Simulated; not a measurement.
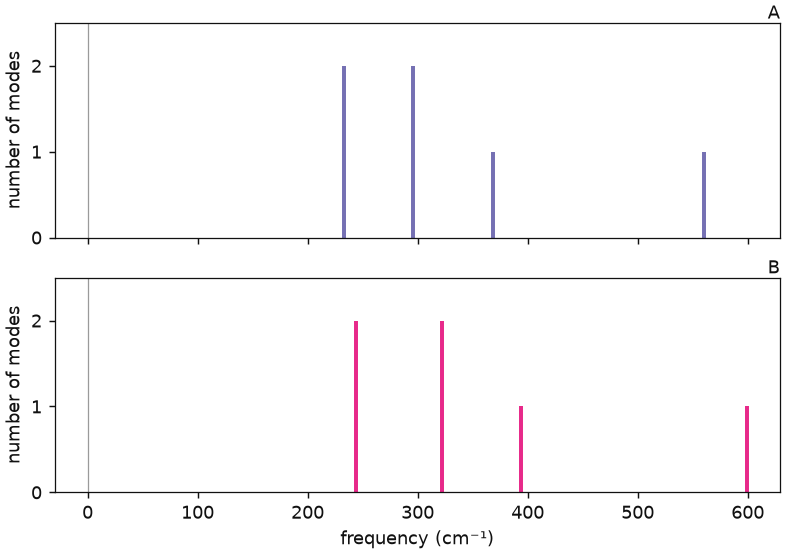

The figure compares two calculations of the zone-centre optical phonon frequencies (the three acoustic modes are left out). The first is for FeSi₂, space group P4/mmm (No. 123).

Cell as given: a = 2.616 Å, b = 2.616 Å, c = 5.012 Å, α = 90.00°, β = 90.00°, γ = 90.00°; 3 atoms.

Method: harmonic phonon frequencies at the zone centre with atoms at rest in the given cell, without the long-range term of polar modes, the three translations left out, imaginary frequencies are negative; plane waves with PAW datasets, Γ-centred k mesh. Level: LDA, no spin polarisation.

- wave cutoff: 420 eV
- k mesh: 16×16×8
- occupations: Fermi–Dirac
- smearing width: 0.15 eV
- pressure: 10 GPa
- phonon method: linear response

In the second, the cell is expanded by 4.6 % in volume, to 11.97 Å³/atom, with shape and atoms relaxed (pressure 0 GPa against 10).

Question: Which of A and B is the second calculation, and what did the change do?

Answer: A. The highest mode falls from 599.1 to 559.8 cm⁻¹ (−6.6 %) and the lowest optical mode falls from 243.8 to 232.7 cm⁻¹ (−4.6 %). The shift of the highest mode amounts to a Grüneisen parameter of 1.50.

For both, limits of the calculation: metal sensitive to the k mesh; no spin polarisation, a magnetic state may lie lower; unstable at wavevector.

Cost: of two timed runs behind this (LDA phonon), the shorter took 1.9 min of wall time and the longer 2.1 min, on one thread of Arm Neoverse V1. Launch command: `dft run input.yaml --threads 1 --pin off --max-ram 3072MiB --backend cpu --events-out ev --progress --plain --runs-dir out`. The hosts were shared with other jobs. The program was a development build.
